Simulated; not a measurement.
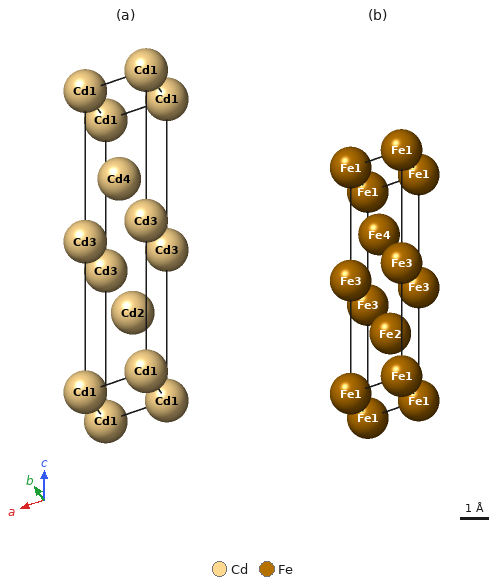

Left: a crystal of Cd (set up in P6_3/mmc). Right: the same structure after one change, at the same scale. Style: spheres-only. Shown: the cell of the calculation, from a free direction.

Theory: DFT PBE, scalar-relativistic, plane waves, PAW. Set-up: plane-wave cutoff 420 eV; occupations gaussian; smearing width 0.1 eV. The k-mesh is chosen for each cell (18×18×4, 18×18×6). Spin polarisation is switched on in some of the runs only.

> What distinguishes the right structure from the left one?

Every cadmium atom is replaced by iron, which gives Fe. Cell and atoms are relaxed again (to zero pressure within 0.1 GPa, forces under 0.01 eV/Å).

> What does the change do?

The volume per atom goes from 22.97 to 12.05 Å³. Cell: a = b 3.032 → 2.535 Å (−16.4 %), c 11.539 → 8.661 Å (−24.9 %). Volume −47.5 %. The space group stays P6_3/mmc (No. 194). The absolute magnetisation per cell goes from 0.00 to 10.71 μB (net moment 0.00 and 10.34 μB). Both are metals.

Cost: of two of the runs behind this (PBE cell relaxation; inputs of 4 atoms), the shorter took 3.1 min of wall time and the longer 4.4 min, on one thread of Arm Neoverse V2 or Intel Xeon Platinum 8259CL (Skylake/Cascade Lake). The hosts were shared, and the program was a development build.
